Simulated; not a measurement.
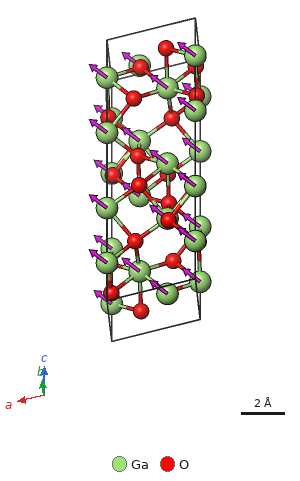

A scan of solid Ga2O3 (R-3c): the whole Ga sublattice is shifted rigidly, along Cartesian [1 1 1], all else fixed. The picture shows the reference cell. The purple arrows give the direction of positive displacement. The picture is a ball-and-stick view of the conventional cell (3 times the calculation's cell), repeated 1 × 1 × 1 with one cell outlined, seen from a free direction. Lengths and directions refer to the drawn axes.

Computed with an electronic-structure code, DFT r2SCAN, scalar-relativistic, plane waves, PAW. Set-up: plane-wave cutoff 500 eV; k-point mesh 6 × 6 × 6; occupations gaussian; smearing width 0.05 eV; no spin polarisation. Energies (free energies at the smearing named) are counted from the relaxed crystal.

Input
```yaml
crystal:
  lattice:
    - [2.4923023535, 1.4389314347, 4.4806666158]
    - [-2.4923023535, 1.4389314347, 4.4806666158]
    - [0.0, -2.8778628693, 4.4806666158]
  atoms:
    - { symbol: Ga, position: [0.3554023483, 0.3554023483, 0.3554023483] }
    - { symbol: Ga, position: [0.1445976517, 0.1445976517, 0.1445976517] }
    - { symbol: Ga, position: [0.6445976517, 0.6445976517, 0.6445976517] }
    - { symbol: Ga, position: [0.8554023483, 0.8554023483, 0.8554023483] }
    - { symbol: O, position: [0.5536262452, 0.9463737548, 0.25] }
    - { symbol: O, position: [0.25, 0.5536262452, 0.9463737548] }
    - { symbol: O, position: [0.9463737548, 0.25, 0.5536262452] }
    - { symbol: O, position: [0.4463737548, 0.0536262452, 0.75] }
    - { symbol: O, position: [0.75, 0.4463737548, 0.0536262452] }
    - { symbol: O, position: [0.0536262452, 0.75, 0.4463737548] }
basis:
  ecutwfc: 500
kpoints:
  mp_grid: { grid: [6, 6, 6] }
hamiltonian:
  xc: r2scan
scf:
  occupations: { method: gaussian, width: 0.05 }
output:
  forces: true
  stress: true
  eigenvalues: true
```

Launched with:
```bash
dft run input.yaml --threads 2 --pin off --max-ram 5120MiB --backend cpu --events-out ev --progress --plain --runs-dir out
```

Q: Predict the energy profile (the displacement: −0.200, −0.150, −0.100, −0.050, 0.000, 0.050, 0.075, 0.100, 0.125, 0.150, 0.175, 0.200 Å).

A:
| displacement (Å) | E − E(ref) (meV/cell) |
| --- | --- |
| −0.200 | 792 |
| −0.150 | 433 |
| −0.100 | 188 |
| −0.050 | 47 |
| 0.000 | 0 |
| 0.050 | 47 |
| 0.075 | 105 |
| 0.100 | 188 |
| 0.125 | 297 |
| 0.150 | 433 |
| 0.175 | 597 |
| 0.200 | 792 |

Points that are alike by symmetry were computed once.

Of the computed points the lowest is at the displacement 0.00 Å, 0 meV/cell. The end points stand at 792 meV/cell (−0.20 Å) and 792 meV/cell (0.20 Å). The curvature at zero is about 38 eV/Å² per cell. The well is symmetric. At the highest point the shortest interatomic distance is 1.74 Å, against 1.93 Å in the reference. The distortion takes the space group from R-3c to P1.

Cost: 8 of the runs behind this (r2SCAN single point; inputs of 10 atoms) took 8.3 to 61 s of wall time each (median 47 s), on 2 threads of virtual AMD Turin (Zen 5). The hosts were shared with other jobs. The program was a development build.
